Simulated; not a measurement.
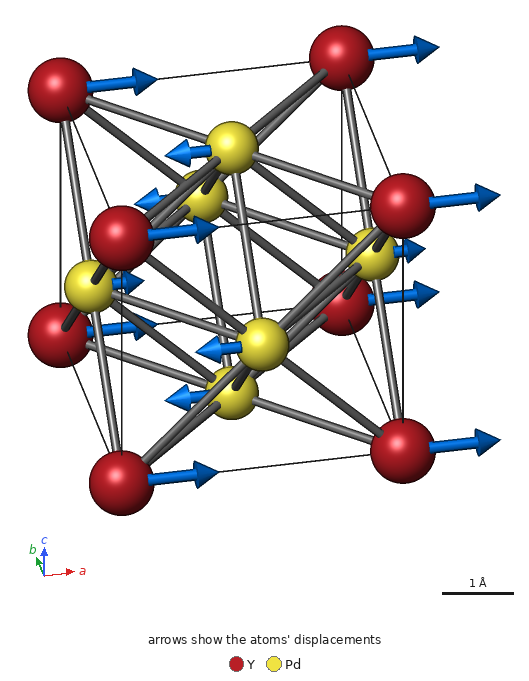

Normal modes of solid YPd3, at the zone centre. The optical levels lie at 128 (×3), 139 (×3), 192 (×3) cm⁻¹. One mode is drawn. The blue arrows are the displacements of the atoms (eigenvector over the root of the mass), of arbitrary overall length and sign. A ball-and-stick model of the cell of the calculation, seen from a free direction.

Theory: DFT PBEsol, scalar-relativistic, plane waves, PAW. Set-up: plane-wave cutoff 420 eV; k-point mesh 10 × 10 × 10; occupations fermi dirac; smearing width 0.15 eV; no spin polarisation.

The frequencies depend somewhat on the k-mesh and the smearing.

Question: Which of these frequencies is the drawn mode's?

Answer: The level at 192 cm⁻¹. This is the T₁u mode (triply degenerate; one member of the set is drawn), the highest optical level, infrared-active by symmetry. All motion is along a; the kinetic energy is shared as Pd 55 %, Y 45 %. The crystal is a metal, so free carriers screen the infrared response.

A run of the PBEsol phonon calculation behind this needed 4.1 min of wall time on one thread of Arm Neoverse V1, with a peak memory of 1.7 GiB. Command: `dft run input.yaml --threads 1 --pin off --max-ram 3072MiB --backend cpu --events-out ev --progress --plain --runs-dir out`. The host was shared, and the program was a development build.
